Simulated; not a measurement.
# Calculations on BN

## 1. A change

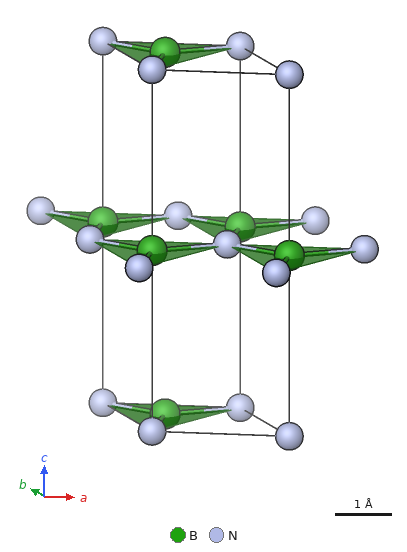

This is a symmetric starting cell of BN. A polyhedral model of the cell of the calculation, seen slightly off an axis.

These are results of DFT PBEsol, scalar-relativistic, plane waves, PAW, not measurements. (plane-wave cutoff 420 eV; k-point mesh 12 × 12 × 4; occupations gaussian; smearing width 0.02 eV; no spin polarisation)

The variant: The cell is strained by −1.3 % along c and +1.7 % across it (volume +2.1 %), the atoms keeping their fractional coordinates. No relaxation follows. The starting cell wasn't computed here and needn't be at equilibrium, so the pressure needn't be due to the change alone.

Input file:
```yaml
crystal:
  lattice:
    - [2.5531452424, 0.0, 0.0]
    - [-1.2765726212, 2.2110886394, 0.0]
    - [0.0, 0.0, 6.6043011]
  atoms:
    - { symbol: B, position: [0.0, 0.0, 0.5] }
    - { symbol: B, position: [0.3333333333, 0.6666666667, 0.0] }
    - { symbol: "N", position: [0.0, 0.0, 0.0] }
    - { symbol: "N", position: [0.6666666667, 0.3333333333, 0.5] }
basis:
  ecutwfc: 420
kpoints:
  mp_grid: { grid: [12, 12, 4] }
hamiltonian:
  xc: pbesol
scf:
  occupations: { method: gaussian, width: 0.02 }
output:
  forces: true
  stress: true
  eigenvalues: true
  populations: true
```

Launched with:
```bash
dft run input.yaml --threads 1 --pin off --max-ram 1331MiB --backend cpu --events-out ev --progress --plain --runs-dir out
```

What is the effect?

Answer. The pressure is −12.6 GPa (not all of it need come from the change, since the unchanged cell can be under pressure at this level too). The principal stresses (compression positive) are 0.8 GPa along c and −19.3 GPa across it. All forces vanish by symmetry. Some distances before and after: B–N 1.449 → 1.474 Å. The space group stays P-6m2 (No. 187).

Drawn alike, the variant:

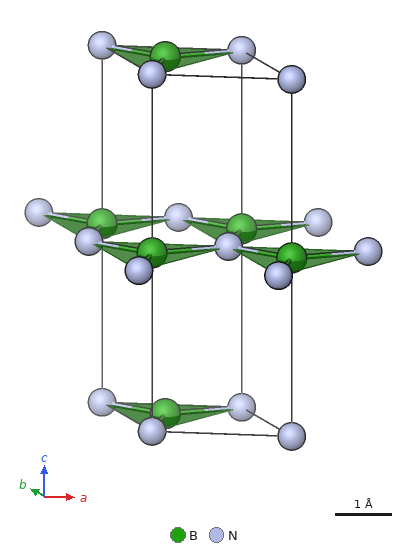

## 2. A change

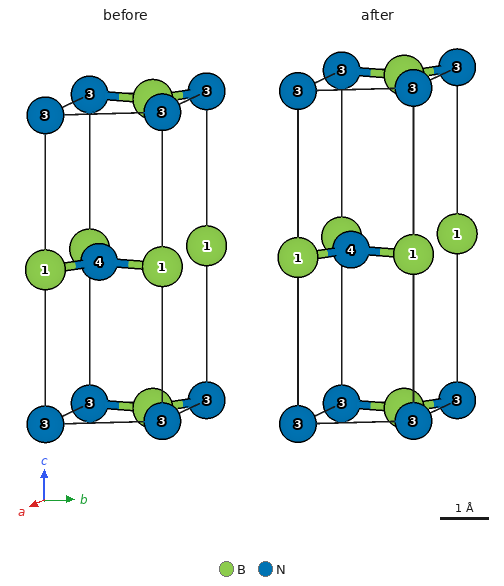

Left: a symmetric starting cell of BN. Right: the same structure after one change, at the same scale. The picture is a ball-and-stick view of the cell of the calculation, seen slightly off an axis.

Level of theory: DFT PBEsol, scalar-relativistic, plane waves, PAW. Settings: plane-wave cutoff 420 eV; k-point mesh 12 × 12 × 4; occupations gaussian; smearing width 0.02 eV; no spin polarisation.

What was changed?

Answer. The cell is strained by +7.8 % along c and −1.2 % across it (volume +5.2 %), the atoms keeping their fractional coordinates. No relaxation follows. The starting cell wasn't computed here and needn't be at equilibrium, so the pressure needn't be due to the change alone.

What does the change do?

Answer. Among the bonded contacts that change: B–N 1.449 → 1.432 Å. The space group stays P-6m2 (No. 187). The pressure is 6.7 GPa (not all of it need come from the change, since the unchanged cell can be under pressure at this level too). The principal stresses (compression positive) are −0.2 GPa along c and 10.2 GPa across it. All forces vanish by symmetry.

## 3. Distortion

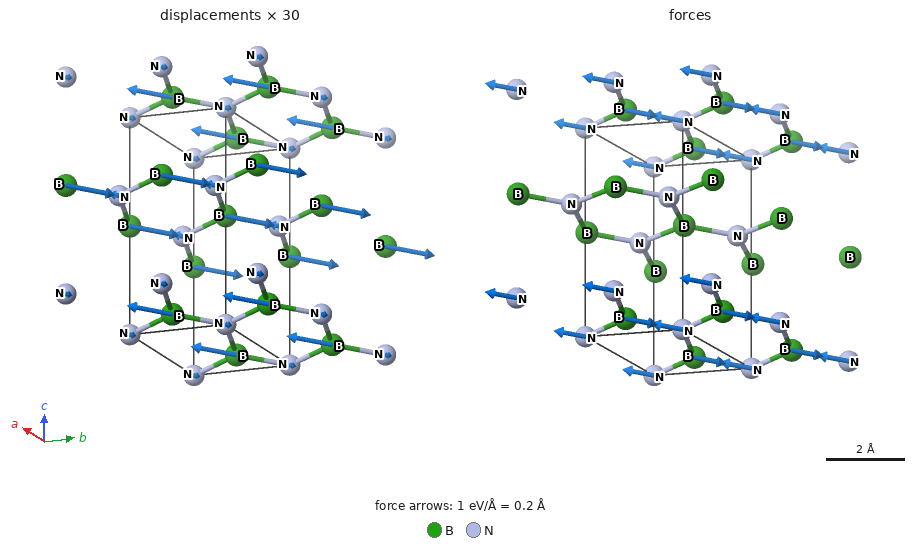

Left: a symmetric starting cell of BN, with blue arrows for the displacements applied to it (without the part that the change of the cell carries along). Right: the displaced structure with the computed forces. Besides, the cell is strained by +3.9 % along [1 −1 0], −3.9 % along c, −10.0 % along [1 1 0] (volume −10.1 %). Style: ball-and-stick. Shown: the cell of the calculation, repeated 2 × 2 × 1 with one cell outlined, from a free direction.

Computed with DFT PBEsol, scalar-relativistic, plane waves, PAW. Settings: plane-wave cutoff 420 eV; k-point mesh 12 × 12 × 4; occupations gaussian; smearing width 0.02 eV; no spin polarisation.

**Describe the distortion and the response.**

Atoms are displaced by up to 0.05 Å (root mean square over those that move 0.04 Å) relative to the cell. No relaxation follows. The starting cell wasn't computed here and needn't be at equilibrium, so the pressure needn't be due to the change alone. The pressure is 32.7 GPa (not all of it need come from the change, since the unchanged cell can be under pressure at this level too). The principal stresses (compression positive) are 111.5 GPa along [1 1 0], 1.7 GPa along c, −15.1 GPa along [1 −1 0]. The largest forces, 4.4 eV/Å, act on B and N. The forces point partly back along the displacements (cosine −0.58). Some distances before and after: B–N 1.449 → 1.332 to 1.553 Å. The space group (tolerance 0.01 Å) goes from P-6m2 (No. 187) to Amm2 (No. 38).

Timing: 3 timed runs behind this (PBEsol single point; inputs of 4 atoms) needed 2.8 to 5.7 s of wall time each, on one thread (processor not recorded). The program was a development build.
